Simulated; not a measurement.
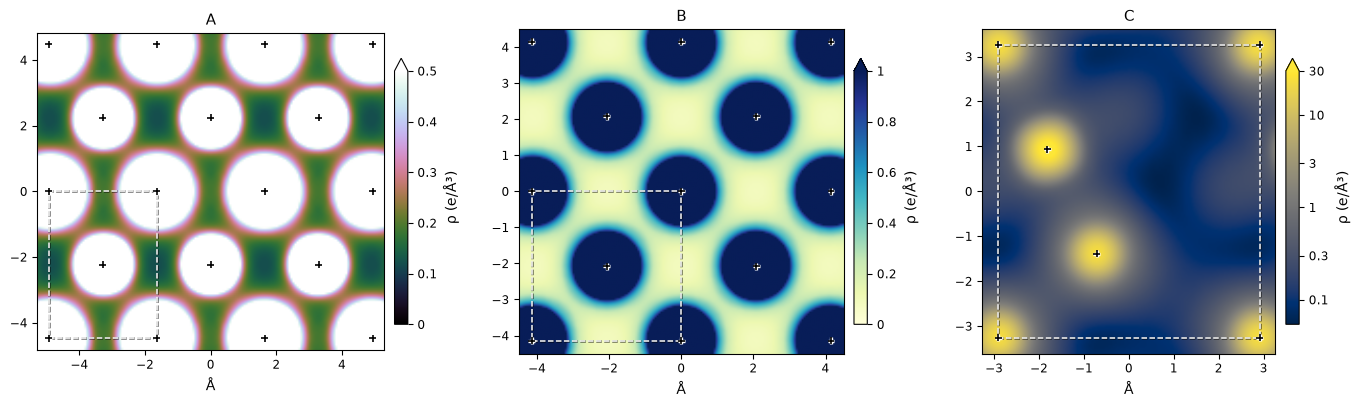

The valence pseudo-density of 3 systems, each on a plane through atoms (crosses mark nuclei in the plane).

Method: Kohn-Sham DFT of a periodic cell, r2SCAN, built-in PAW.

System 1: Au, the (010) plane of the conventional cell. Space group Fm-3m; computed pressure about −3 GPa in this cell.

```
Au
1.0
     4.14982    0.00000    0.00000
     0.00000    4.14982    0.00000
     0.00000    0.00000    4.14982
Au
4
Direct
  0.00000 0.00000 0.00000
  0.50000 0.50000 0.00000
  0.50000 0.00000 0.50000
  0.00000 0.50000 0.50000
```

System 2: MnAu, the (11̄0) plane of the conventional cell. Space group P4/mmm; a cell that goes back to a database of computed crystals (as listed there, or changed since), not necessarily the ambient phase; spin-polarised.

```
CELL_PARAMETERS angstrom
3.16732 0.00000 0.00000
0.00000 3.16732 0.00000
0.00000 0.00000 3.28765
ATOMIC_POSITIONS crystal
Au 0.00000 0.00000 0.00000
Mn 0.50000 0.50000 0.50000
```

System 3: FeSb₂, the (001) plane of the conventional cell. Space group Pnnm; not relaxed (largest force 0.5 eV/Å); spin-polarised.

```cif
data_structure
_symmetry_space_group_name_H-M 'P 1'
_symmetry_Int_Tables_number 1
_cell_length_a 5.8230
_cell_length_b 6.5230
_cell_length_c 3.1940
_cell_angle_alpha 90.000
_cell_angle_beta 90.000
_cell_angle_gamma 90.000
_cell_volume 121.32
loop_
_atom_site_label
_atom_site_type_symbol
_atom_site_fract_x
_atom_site_fract_y
_atom_site_fract_z
_atom_site_occupancy
Sb1 Sb 0.31180 0.14370 0.50000 1
Sb2 Sb 0.68820 0.85630 0.50000 1
Sb3 Sb 0.81180 0.35630 0.00000 1
Sb4 Sb 0.18820 0.64370 0.00000 1
Fe1 Fe 0.50000 0.50000 0.50000 1
Fe2 Fe 0.00000 0.00000 0.00000 1
```

Match each panel to its system.

Answer. Panel A is system 2, MnAu: the plane holds Au and Mn. Mn–Au (2.78 Å): ρ is about 0.28 e/Å³ halfway, with its minimum of 0.25 e/Å³ about 1.3 Å from Mn. Panel B is system 1, Au: the plane holds Au. Au–Au (2.93 Å): ρ is about 0.25 e/Å³ halfway. Panel C is system 3, FeSb₂: the plane holds Sb and Fe. Fe–Sb (2.57 Å): ρ at the midpoint is about 0.44 e/Å³.

Wall-clock times: r2SCAN single point (2 runs), 1.3 to 11 s each; r2SCAN band structure (6 atoms), 4.5 min. They ran on 2 threads of AMD EPYC 7R43 (Zen 3). Launch command: `dft run input.yaml --threads 2 --pin off --max-ram 5632MiB --backend cpu --events-out ev --progress --plain --runs-dir out`. Each time covers all that its run computed. The hosts were shared with other jobs. The program was a development build.
